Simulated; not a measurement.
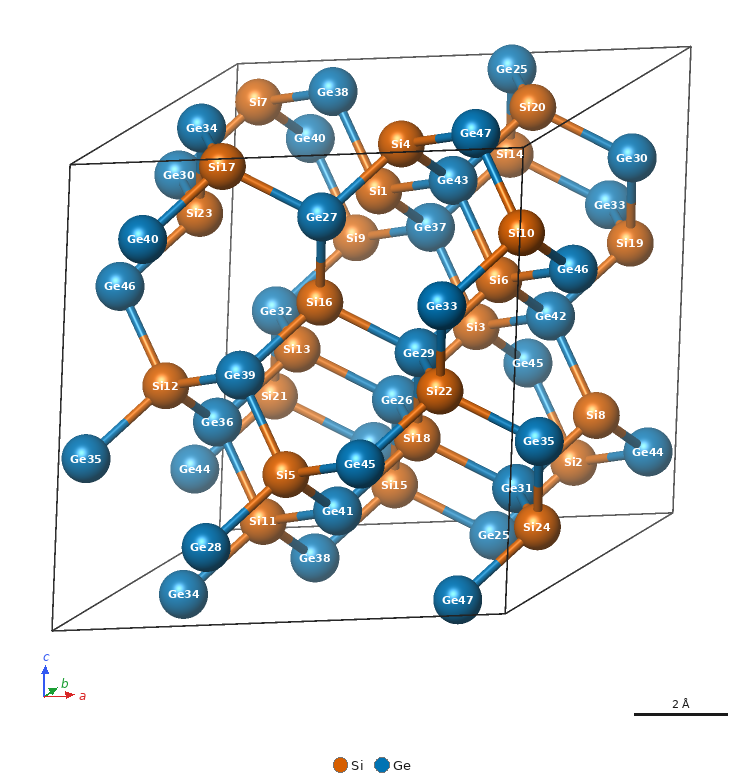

*The structure as given in the input (ball-and-stick view of the cell of the calculation, seen slightly off an axis; atoms are numbered from 1 in the order of the input).*

Geometry relaxation of Ge₂₃Si₂₄ (part 1 of 4)

Ge₂₃Si₂₄ (defect cell, 47 atoms in the cell), computed with DFT PBE, scalar-relativistic, plane waves, PAW, no spin polarisation.

The structure derives from a Materials Project entry. It belongs to a series of runs on one base structure; here: Ge vacancy (site b), charge +0, atoms relaxed at the host's cell. Figures and captions count atoms from 1; the log counts them from 0 in places.

### Log
```
Engine: dft, aarch64-unknown-linux-gnu
Pseudopotentials: kind: paw
Pseudopotential: Si, paw, valence charge 4, recommended cutoff 420 eV (normal), Si.paw
Pseudopotential: Ge, paw, valence charge 14, recommended cutoff 420 eV (normal), Ge.paw
Functional definition: PBE
  parameter kappa = 0.804
  parameter beta = 0.06672455060314922
  exchange = pbe_x(kappa = kappa, mu = beta*pi^2/3)
  correlation = pbe_c(beta = beta)
Crystal: 47 atoms, lattice volume = 1051.815 Å³
Basis set: ecut = 420 eV, 20565 PW (Γ), exchange–correlation on 144×144×144 points (8 copies of the dense FFT grid, shifted against one another)
Bands: 256, of which v1, the nominal top of the filled ones, is band 209 counted from 1 (208 counted from 0)
Symmetry: 3 space group operations
Space group: R3 (ITA 146), of the structure as read, at distance tolerance 1.0e-4 Å
k-points: 2 of 8 (time reversal used)
Non-local potential: Si, projectors of the file, l = 0: 2, l = 1: 2, l = 2: 2
Non-local potential: Ge, projectors of the file, l = 0: 2, l = 1: 2, l = 2: 3, l = 3: 1
PAW form: soft (Blöchl's): semilocal exchange-correlation on the pseudo side does not see the compensation charge
PAW one-centre angular grid: Si, 110 points (default); XC on 64 Gauss nodes
PAW one-centre angular grid: Ge, 590 points (default); XC on 64 Gauss nodes
Initial density: superposition of atomic densities (neutral atoms: chi_scale 0, normalization atom), corrected by the library's trained network
Initial wavefunctions: pseudopotential atomic-orbital guess
Functional: x = pbe(κ = 0.804, μ = 0.2195149727645171), c = pbe(β = 0.06672455060314922)
SCF iter   1: F=—  HF=-114038.406998 eV  |F-HF|=—  |Δ(HF+E_count)|=         —  Δρ=1.76e-3  dr2=5.98e-2  ethr=1.77e-3  ⟨swp⟩=6.0  Hψ=1965  notcnv=0  defer=9
preconditioner: auto → Resta (q_TF=auto, 2.339 Å⁻¹)  ε∞=5.1  [insulator: Δε(μ)=0.140 eV  Ē_g=7.786 eV  σ=0.020 eV  W_gap=1.00  n_scr=232 (ndim 8)  ℏωp=15.7 eV  f_vac=0.014  D(μ)=0.00/eV (n_scr^D=0)  ε∞_Penn≈5.1]
SCF iter   2: F=—  HF=-114038.388953 eV  |F-HF|=—  |Δ(HF+E_count)|=   1.80e-2  Δρ=1.16e-3  dr2=2.00e-2  ethr=1.43e-5  ⟨swp⟩=2.0  Hψ=1012  notcnv=0  defer=74
SCF iter   3: F=—  HF=-114038.387395 eV  |F-HF|=—  |Δ(HF+E_count)|=   1.56e-3  Δρ=5.11e-4  dr2=6.64e-3  ethr=4.79e-6  ⟨swp⟩=2.0  Hψ=870  notcnv=0  defer=74
SCF iter   4: F=—  HF=-114038.387753 eV  |F-HF|=—  |Δ(HF+E_count)|=   3.58e-4  Δρ=1.99e-4  dr2=5.60e-4  ethr=1.59e-6  ⟨swp⟩=2.0  Hψ=540  notcnv=0  defer=74
SCF iter   5: F=—  HF=-114038.387750 eV  |F-HF|=—  |Δ(HF+E_count)|=   2.79e-6  Δρ=1.13e-4  dr2=5.02e-4  ethr=1.34e-7  ⟨swp⟩=2.0  Hψ=853  notcnv=0  defer=74
SCF iter   6: F=—  HF=-114038.387731 eV  |F-HF|=—  |Δ(HF+E_count)|=   1.92e-5  Δρ=3.54e-5  dr2=2.02e-5  ethr=1.20e-7  ⟨swp⟩=2.0  Hψ=523  notcnv=0  defer=74
SCF iter   7: F=-114038.387744 eV  HF=-114038.387743 eV  |F-HF|=1.60e-7  |Δ(HF+E_count)|=   1.23e-5  Δρ=8.59e-6  dr2=1.12e-6  ethr=3.74e-9  ⟨swp⟩=17.5  Hψ=5354  notcnv=0
SCF 1 converged in 7 iterations: F = -114038.387744 eV  dr2 = 1.12e-6
  greatest PAW one-centre occupation: 0.998 electrons in one spin orbital (limit 2), on the Ge atom at site 37 (counted from 0), in its partial waves of l = 2
relax step   1: F+E_penalty+E_count = -114038.38774355 eV  Δ(F+E_penalty+E_count) = +0.000e0 eV  max|allowed force component| = 5.314e-1 eV/Å  Δτ_max = 0.0000 Å  (7 SCF iters, dr2 threshold 1.56e-5 eV, accepted)
Initial density: handed on by an earlier stage of this run
Initial wavefunctions: those handed on with the density
iter 1 solved again at ethr=3.36e-5 eV; its pass at ethr=3.10e-3 eV (dr2=1.41e-1 eV) is discarded
SCF iter   1: F=—  HF=-114038.719919 eV  |F-HF|=—  |Δ(HF+E_count)|=         —  Δρ=4.05e-3  dr2=1.48e-1  ethr=3.36e-5  ⟨swp⟩=2.0  Hψ=1681  notcnv=0  defer=77
preconditioner: auto → Resta (q_TF=auto, 2.339 Å⁻¹)  ε∞=5.1  [insulator: Δε(μ)=0.189 eV  Ē_g=7.756 eV  σ=0.020 eV  W_gap=1.00  n_scr=232 (ndim 8)  ℏωp=15.7 eV  f_vac=0.014  D(μ)=0.00/eV (n_scr^D=0)  ε∞_Penn≈5.1]
SCF iter   2: F=—  HF=-114038.707914 eV  |F-HF|=—  |Δ(HF+E_count)|=   1.20e-2  Δρ=2.21e-3  dr2=3.33e-2  ethr=3.36e-5  ⟨swp⟩=2.5  Hψ=550  notcnv=0  defer=77
SCF iter   3: F=—  HF=-114038.708209 eV  |F-HF|=—  |Δ(HF+E_count)|=   2.95e-4  Δρ=5.01e-4  dr2=5.49e-3  ethr=7.97e-6  ⟨swp⟩=2.0  Hψ=596  notcnv=0  defer=77
SCF iter   4: F=—  HF=-114038.708706 eV  |F-HF|=—  |Δ(HF+E_count)|=   4.98e-4  Δρ=1.18e-4  dr2=2.66e-4  ethr=1.31e-6  ⟨swp⟩=2.0  Hψ=835  notcnv=0  defer=77
SCF iter   5: F=—  HF=-114038.708760 eV  |F-HF|=—  |Δ(HF+E_count)|=   5.35e-5  Δρ=4.79e-5  dr2=6.02e-5  ethr=6.37e-8  ⟨swp⟩=2.0  Hψ=892  notcnv=0  defer=77
SCF iter   6: F=-114038.708767 eV  HF=-114038.708767 eV  |F-HF|=4.66e-7  |Δ(HF+E_count)|=   6.59e-6  Δρ=2.13e-5  dr2=1.19e-5  ethr=4.22e-9  ⟨swp⟩=17.0  Hψ=4867  notcnv=0
SCF 2 converged in 6 iterations: F = -114038.708767 eV  dr2 = 1.19e-5
  greatest PAW one-centre occupation: 0.998 electrons in one spin orbital (limit 2), on the Ge atom at site 36 (counted from 0), in its partial waves of l = 2
relax step   2: F+E_penalty+E_count = -114038.70876698 eV  Δ(F+E_penalty+E_count) = -3.210e-1 eV  max|allowed force component| = 3.102e-1 eV/Å  Δτ_max = 0.1949 Å  (6 SCF iters, dr2 threshold 1.77e-5 eV, accepted)
SCF iter   1: F=—  HF=-114038.838356 eV  |F-HF|=—  |Δ(HF+E_count)|=         —  Δρ=2.97e-3  dr2=1.04e-1  ethr=2.46e-4  ⟨swp⟩=6.0  Hψ=940  notcnv=0  defer=76
preconditioner: auto → Resta (q_TF=auto, 2.339 Å⁻¹)  ε∞=5.1  [insulator: Δε(μ)=0.231 eV  Ē_g=7.735 eV  σ=0.020 eV  W_gap=1.00  n_scr=232 (ndim 8)  ℏωp=15.7 eV  f_vac=0.014  D(μ)=0.00/eV (n_scr^D=0)  ε∞_Penn≈5.1]
SCF iter   2: F=—  HF=-114038.829242 eV  |F-HF|=—  |Δ(HF+E_count)|=   9.11e-3  Δρ=1.69e-3  dr2=2.46e-2  ethr=2.49e-5  ⟨swp⟩=2.0  Hψ=639  notcnv=0  defer=76
SCF iter   3: F=—  HF=-114038.828634 eV  |F-HF|=—  |Δ(HF+E_count)|=   6.08e-4  Δρ=3.56e-4  dr2=4.22e-3  ethr=5.88e-6  ⟨swp⟩=2.0  Hψ=598  notcnv=0  defer=76
SCF iter   4: F=—  HF=-114038.828802 eV  |F-HF|=—  |Δ(HF+E_count)|=   1.67e-4  Δρ=1.08e-4  dr2=2.03e-4  ethr=1.01e-6  ⟨swp⟩=2.0  Hψ=537  notcnv=0  defer=76
SCF iter   5: F=—  HF=-114038.828831 eV  |F-HF|=—  |Δ(HF+E_count)|=   2.97e-5  Δρ=3.14e-5  dr2=1.46e-5  ethr=4.86e-8  ⟨swp⟩=2.0  Hψ=854  notcnv=0  defer=76
SCF iter   6: F=-114038.828837 eV  HF=-114038.828838 eV  |F-HF|=1.14e-6  |Δ(HF+E_count)|=   6.82e-6  Δρ=1.39e-5  dr2=2.58e-6  ethr=1.44e-9  ⟨swp⟩=17.0  Hψ=4950  notcnv=0
SCF 3 converged in 6 iterations: F = -114038.828837 eV  dr2 = 2.58e-6
  greatest PAW one-centre occupation: 0.998 electrons in one spin orbital (limit 2), on the Ge atom at site 42 (counted from 0), in its partial waves of l = 2
relax step   3: F+E_penalty+E_count = -114038.82883692 eV  Δ(F+E_penalty+E_count) = -1.201e-1 eV  max|allowed force component| = 1.008e-1 eV/Å  Δτ_max = 0.1743 Å  (6 SCF iters, dr2 threshold 6.02e-6 eV, accepted)
SCF iter   1: F=—  HF=-114038.844090 eV  |F-HF|=—  |Δ(HF+E_count)|=         —  Δρ=1.34e-3  dr2=2.13e-2  ethr=4.20e-5  ⟨swp⟩=4.5  Hψ=847  notcnv=0  defer=76
preconditioner: auto → Resta (q_TF=auto, 2.339 Å⁻¹)  ε∞=5.1  [insulator: Δε(μ)=0.244 eV  Ē_g=7.713 eV  σ=0.020 eV  W_gap=1.00  n_scr=232 (ndim 8)  ℏωp=15.7 eV  f_vac=0.014  D(μ)=0.00/eV (n_scr^D=0)  ε∞_Penn≈5.1]
SCF iter   2: F=—  HF=-114038.841663 eV  |F-HF|=—  |Δ(HF+E_count)|=   2.43e-3  Δρ=7.42e-4  dr2=5.22e-3  ethr=5.09e-6  ⟨swp⟩=1.5  Hψ=591  notcnv=0  defer=76
SCF iter   3: F=—  HF=-114038.841212 eV  |F-HF|=—  |Δ(HF+E_count)|=   4.51e-4  Δρ=1.19e-4  dr2=1.43e-4  ethr=1.25e-6  ⟨swp⟩=2.0  Hψ=597  notcnv=0  defer=76
SCF iter   4: F=—  HF=-114038.841641 eV  |F-HF|=—  |Δ(HF+E_count)|=   4.29e-4  Δρ=3.36e-5  dr2=1.49e-5  ethr=3.43e-8  ⟨swp⟩=2.0  Hψ=854  notcnv=0  defer=76
SCF iter   5: F=—  HF=-114038.841641 eV  |F-HF|=—  |Δ(HF+E_count)|=   4.74e-7  Δρ=1.36e-5  dr2=2.29e-6  ethr=3.58e-9  ⟨swp⟩=2.0  Hψ=854  notcnv=0  defer=76
SCF iter   6: F=-114038.841641 eV  HF=-114038.841640 eV  |F-HF|=3.70e-7  |Δ(HF+E_count)|=   4.17e-7  Δρ=5.02e-6  dr2=4.21e-7  ethr=2.56e-10  ⟨swp⟩=17.0  Hψ=4709  notcnv=0
SCF 4 converged in 6 iterations: F = -114038.841641 eV  dr2 = 4.21e-7
relax step   4: F+E_penalty+E_count = -114038.84164053 eV  Δ(F+E_penalty+E_count) = -1.280e-2 eV  max|allowed force component| = 6.628e-2 eV/Å  Δτ_max = 0.0753 Å  (6 SCF iters, dr2 threshold 1.07e-6 eV, accepted)
SCF iter   1: F=—  HF=-114038.844860 eV  |F-HF|=—  |Δ(HF+E_count)|=         —  Δρ=5.84e-4  dr2=2.78e-3  ethr=8.37e-6  ⟨swp⟩=3.0  Hψ=836  notcnv=0  defer=76
preconditioner: auto → Resta (q_TF=auto, 2.339 Å⁻¹)  ε∞=5.1  [insulator: Δε(μ)=0.249 eV  Ē_g=7.710 eV  σ=0.020 eV  W_gap=1.00  n_scr=232 (ndim 8)  ℏωp=15.7 eV  f_vac=0.014  D(μ)=0.00/eV (n_scr^D=0)  ε∞_Penn≈5.1]
SCF iter   2: F=—  HF=-114038.844690 eV  |F-HF|=—  |Δ(HF+E_count)|=   1.70e-4  Δρ=3.31e-4  dr2=8.02e-4  ethr=6.64e-7  ⟨swp⟩=1.5  Hψ=591  notcnv=0  defer=76
SCF iter   3: F=—  HF=-114038.844632 eV  |F-HF|=—  |Δ(HF+E_count)|=   5.87e-5  Δρ=4.32e-5  dr2=5.73e-5  ethr=1.92e-7  ⟨swp⟩=2.0  Hψ=578  notcnv=0  defer=76
SCF iter   4: F=—  HF=-114038.845118 eV  |F-HF|=—  |Δ(HF+E_count)|=   4.86e-4  Δρ=1.62e-5  dr2=5.50e-6  ethr=1.37e-8  ⟨swp⟩=2.0  Hψ=539  notcnv=0  defer=76
SCF iter   5: F=—  HF=-114038.845118 eV  |F-HF|=—  |Δ(HF+E_count)|=   4.60e-7  Δρ=5.16e-6  dr2=3.92e-7  ethr=1.32e-9  ⟨swp⟩=2.0  Hψ=854  notcnv=0  defer=76
SCF iter   6: F=-114038.845118 eV  HF=-114038.845118 eV  |F-HF|=4.72e-8  |Δ(HF+E_count)|=   1.88e-7  Δρ=2.10e-6  dr2=6.95e-8  ethr=2.39e-11  ⟨swp⟩=14.5  Hψ=4542  notcnv=0
SCF 5 converged in 6 iterations: F = -114038.845118 eV  dr2 = 6.95e-8
relax step   5: F+E_penalty+E_count = -114038.84511837 eV  Δ(F+E_penalty+E_count) = -3.478e-3 eV  max|allowed force component| = 3.771e-2 eV/Å  Δτ_max = 0.0245 Å  (6 SCF iters, accepted)
SCF iter   1: F=—  HF=-114038.845409 eV  |F-HF|=—  |Δ(HF+E_count)|=         —  Δρ=5.57e-4  dr2=2.73e-3  ethr=5.02e-6  ⟨swp⟩=3.0  Hψ=836  notcnv=0  defer=76
preconditioner: auto → Resta (q_TF=auto, 2.339 Å⁻¹)  ε∞=5.1  [insulator: Δε(μ)=0.246 eV  Ē_g=7.709 eV  σ=0.020 eV  W_gap=1.00  n_scr=232 (ndim 8)  ℏωp=15.7 eV  f_vac=0.014  D(μ)=0.00/eV (n_scr^D=0)  ε∞_Penn≈5.1]
SCF iter   2: F=—  HF=-114038.845196 eV  |F-HF|=—  |Δ(HF+E_count)|=   2.13e-4  Δρ=3.07e-4  dr2=6.96e-4  ethr=6.52e-7  ⟨swp⟩=1.5  Hψ=591  notcnv=0  defer=76
SCF iter   3: F=—  HF=-114038.845154 eV  |F-HF|=—  |Δ(HF+E_count)|=   4.22e-5  Δρ=5.78e-5  dr2=6.49e-5  ethr=1.66e-7  ⟨swp⟩=2.0  Hψ=565  notcnv=0  defer=76
SCF iter   4: F=—  HF=-114038.845633 eV  |F-HF|=—  |Δ(HF+E_count)|=   4.79e-4  Δρ=1.48e-5  dr2=3.54e-6  ethr=1.55e-8  ⟨swp⟩=2.0  Hψ=780  notcnv=0  defer=76
SCF iter   5: F=—  HF=-114038.845633 eV  |F-HF|=—  |Δ(HF+E_count)|=   2.01e-7  Δρ=5.03e-6  dr2=2.85e-7  ethr=8.47e-10  ⟨swp⟩=2.0  Hψ=854  notcnv=0  defer=76
SCF iter   6: F=-114038.845633 eV  HF=-114038.845633 eV  |F-HF|=2.18e-9  |Δ(HF+E_count)|=   5.00e-8  Δρ=2.02e-6  dr2=5.00e-8  ethr=2.39e-11  ⟨swp⟩=14.5  Hψ=4457  notcnv=0
SCF 6 converged in 6 iterations: F = -114038.845633 eV  dr2 = 5.00e-8
relax step   6: F+E_penalty+E_count = -114038.84563313 eV  Δ(F+E_penalty+E_count) = -5.148e-4 eV  max|allowed force component| = 1.471e-2 eV/Å  Δτ_max = 0.0262 Å  (6 SCF iters, accepted)
```

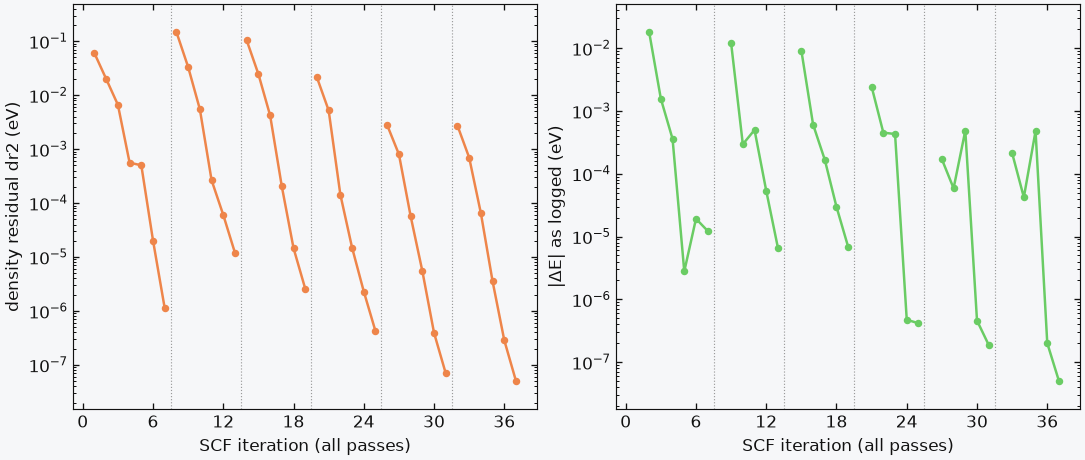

*Convergence of the self-consistent field: density residual dr2 and size of the energy change against the SCF iteration. The dotted lines part the SCF passes of the relaxation: geometry steps, rejected trials and re-solves on a re-selected basis.*

The 6 passes take 6 to 7 iterations each, 37 in all.

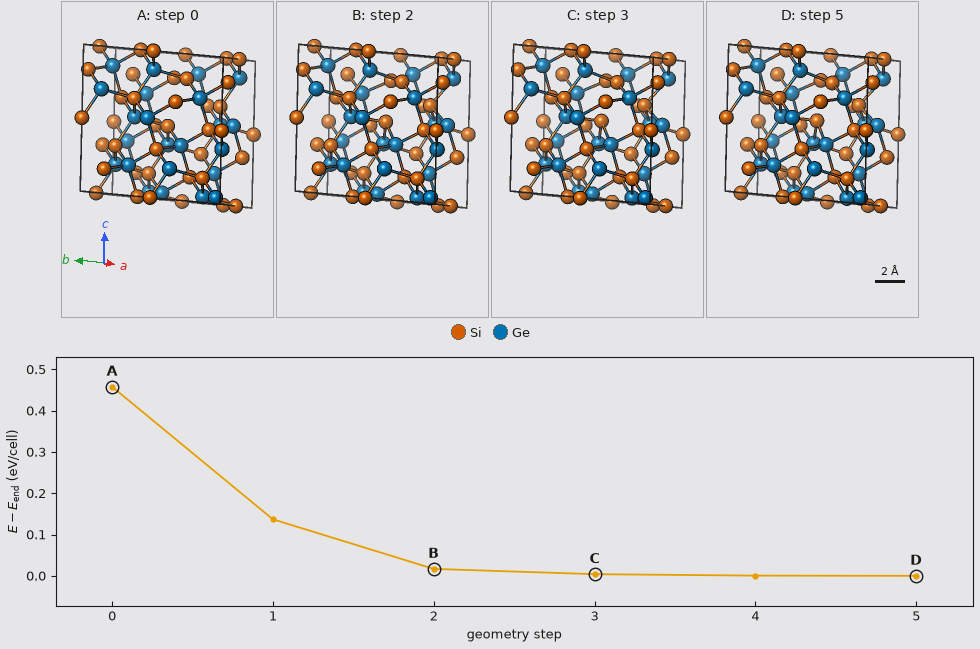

*Frames of the relaxation (ball-and-stick view of the cell of the calculation (origin shifted), seen at an oblique angle) above the curves, on which the letters mark them (the first geometry is step 0 here and step 1 in the log).*

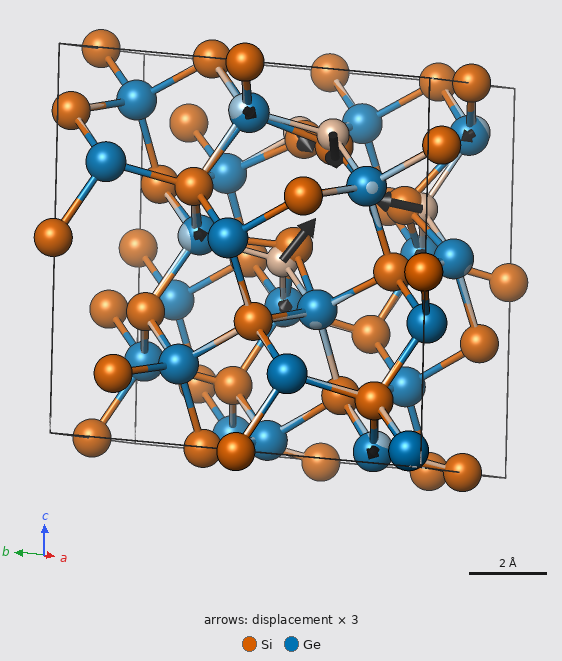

*Start (faint) and end (solid) with the displacements as black arrows, magnified 3 times (ball-and-stick view of the cell of the calculation (origin shifted), seen at an oblique angle).*

The energy falls by 0.458 eV per cell of the calculation in 5 geometry steps. Largest force component: 0.53 eV/Å at the start, 0.015 eV/Å at the end. The largest moves, 0.47 Å, are those of Si13, Si16 and Si23. Largest moves by element: Si 0.47 Å, Ge 0.13 Å. The cell doesn't change. Distances before and after: Si13–Ge32 2.419 → 2.516 Å, Si13–Ge26 2.419 → 2.510 Å, Si13–Ge36 2.437 → 2.506 Å, Si14–Ge27 2.419 → 2.469 Å. Among the angles that change: Ge26–Si13–Ge32 109.2° → 97.6°, Si14–Ge27–Si16 109.2° → 119.9°, Ge26–Si13–Ge36 109.8° → 99.7°. (Atoms are counted from 1 in the order of the input.)

```
SCF converged after 6 iterations
Free energy (F): -114038.845633 eV
Harris-Foulkes:  -114038.845633 eV  (|F-HF|=2.18e-9)
Internal energy: -114038.845633 eV  (E = F + TS)
E sigma→0 (E₀):  -114038.845633 eV
Fermi energy:    6.750056 eV
--- Per-component energies (eV) ---
  E_band       = -3697.297873
  E_kinetic    = 3487.171056
  E_local      = -62207.929373  (includes V_loc(G=0)·N_el)
  E_nonlocal   = 10243.947955
  E_hartree    = 27311.620889
  E_xc         = -3043.422600
  E_vxc        = -2582.468227  (∫ρ·V_xc dr)
  E_paw        = -58762.624679  (= ΣΔE_a)
  E_vpaw       = -7261.270217  (= ΣTr[D̂ρ^β])
  E_aug_tail   = 0.007369  (compensation charges beyond the density's cutoff)
  E_ewald      = -31067.616250
  E_smearing   = -0.000000  (= −TS)
  E_closure    = 0.000000  (closes the sum)
  Σ components = -114038.845633   (vs F -114038.845633, Δ=0.00e0)
--- Forces (eV/Å), atoms counted from 1 ---
  atom   1  Si     0.00000000    -0.00000000     0.01157332
  atom   2  Si     0.00000000     0.00000000     0.00250599
  atom   3  Si    -0.00274032     0.00552105     0.00087488
  atom   4  Si     0.00615153    -0.00038734     0.00087488
  atom   5  Si     0.00269631     0.00548830     0.00272027
  atom   6  Si     0.00339454    -0.00114845     0.00032084
  atom   7  Si    -0.00341121    -0.00513372     0.00087488
  atom   8  Si    -0.00610116    -0.00040908     0.00272027
  atom   9  Si    -0.00070268     0.00351398     0.00032084
  atom  10  Si     0.00340485    -0.00507922     0.00272027
  atom  11  Si    -0.00269186    -0.00236553     0.00032084
  atom  12  Si     0.00000000     0.00000000     0.01470908
  atom  13  Si     0.00038337     0.00943031     0.00785788
  atom  14  Si    -0.00075782    -0.00064088     0.00668983
  atom  15  Si     0.00093393    -0.00033585     0.00668983
  atom  16  Si     0.00797521    -0.00504716     0.00785788
  atom  17  Si    -0.00379981    -0.00018027     0.00049665
  atom  18  Si     0.00205602    -0.00320059     0.00049665
  atom  19  Si     0.00174378     0.00338087     0.00049665
  atom  20  Si    -0.00017611     0.00097673     0.00668983
  atom  21  Si     0.00323711     0.00315643    -0.00349410
  atom  22  Si     0.00111500    -0.00438163    -0.00349410
  atom  23  Si    -0.00835857    -0.00438315     0.00785788
  atom  24  Si    -0.00435211     0.00122520    -0.00349410
  atom  25  Ge    -0.00000000    -0.00000000    -0.00522834
  atom  26  Ge    -0.00177776     0.00378514    -0.00321384
  atom  27  Ge     0.00416691    -0.00035298    -0.00321384
  atom  28  Ge     0.00092315    -0.00007188    -0.00138537
  atom  29  Ge     0.00025041     0.00666665     0.00059935
  atom  30  Ge    -0.00238915    -0.00343215    -0.00321384
  atom  31  Ge    -0.00039932     0.00083541    -0.00138537
  atom  32  Ge    -0.00589869    -0.00311646     0.00059935
  atom  33  Ge    -0.00052383    -0.00076353    -0.00138537
  atom  34  Ge     0.00564828    -0.00355019     0.00059935
  atom  35  Ge    -0.00000000     0.00000000    -0.00589252
  atom  36  Ge    -0.00023158    -0.00171358    -0.00659530
  atom  37  Ge     0.00492514    -0.00105199    -0.00976528
  atom  38  Ge    -0.00155152     0.00479129    -0.00976528
  atom  39  Ge    -0.00136821     0.00105734    -0.00659530
  atom  40  Ge    -0.00025064     0.00054339    -0.00118627
  atom  41  Ge    -0.00034527    -0.00048876    -0.00118627
  atom  42  Ge     0.00059591    -0.00005463    -0.00118627
  atom  43  Ge    -0.00337361    -0.00373930    -0.00976528
  atom  44  Ge     0.00217527    -0.00055517     0.00018252
  atom  45  Ge    -0.00156843    -0.00160625     0.00018252
  atom  46  Ge     0.00159979     0.00065624    -0.00659530
  atom  47  Ge    -0.00060684     0.00216143     0.00018252
  max |Σ_I F_I| component: 2.63e-5 eV/Å
--- Band table (eV) ---
```

The PBE relaxation behind this (47 atoms in its input) took 3 min of wall time on 4 threads of Arm Neoverse V2, with a peak memory of 2.6 GiB. The command was `dft run input.yaml --threads 4 --pin off --max-ram 6144MiB --backend cpu --events-out ev --progress --plain --runs-dir out`. The machine was shared, so the time is rough. The program was a development build.
